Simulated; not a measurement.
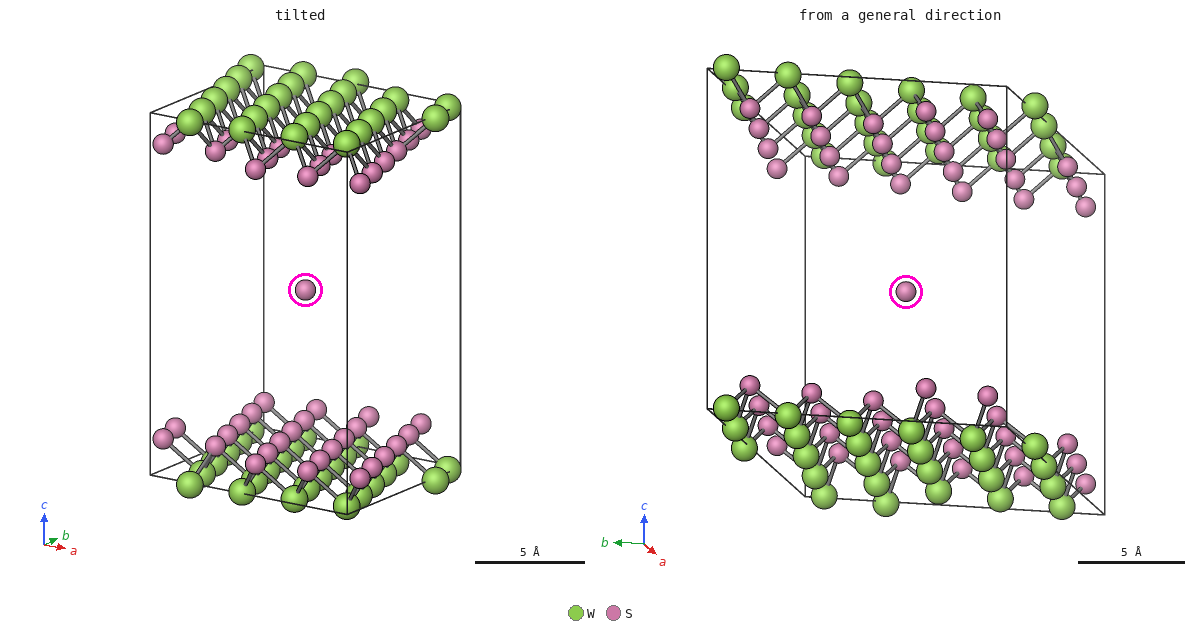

The figure gives a ball-and-stick picture of the atoms, viewed slightly off an axis and from a general direction. Atoms at the boundary of the supercell (the box) are drawn once for each face, edge or corner they touch. The host is WS2, in a cell of 63 sites, and the cell is neutral. A ring marks the defect's site.

Q: Spot the defect.

A: An interstitial sulfur atom. It has no bonds drawn to it. Some metal-metal contacts may not be counted.

The atoms were relaxed in the host's cell with DFT PBE+D3(BJ), scalar-relativistic, plane waves, PAW.

The PBE+D3(BJ) relaxation behind this (64 atoms in its input) took 60 s of wall time on 4 threads of Intel Xeon Platinum 8488C (Sapphire Rapids), with a peak memory of 3.3 GiB. The machine was shared, and the program was a development build.
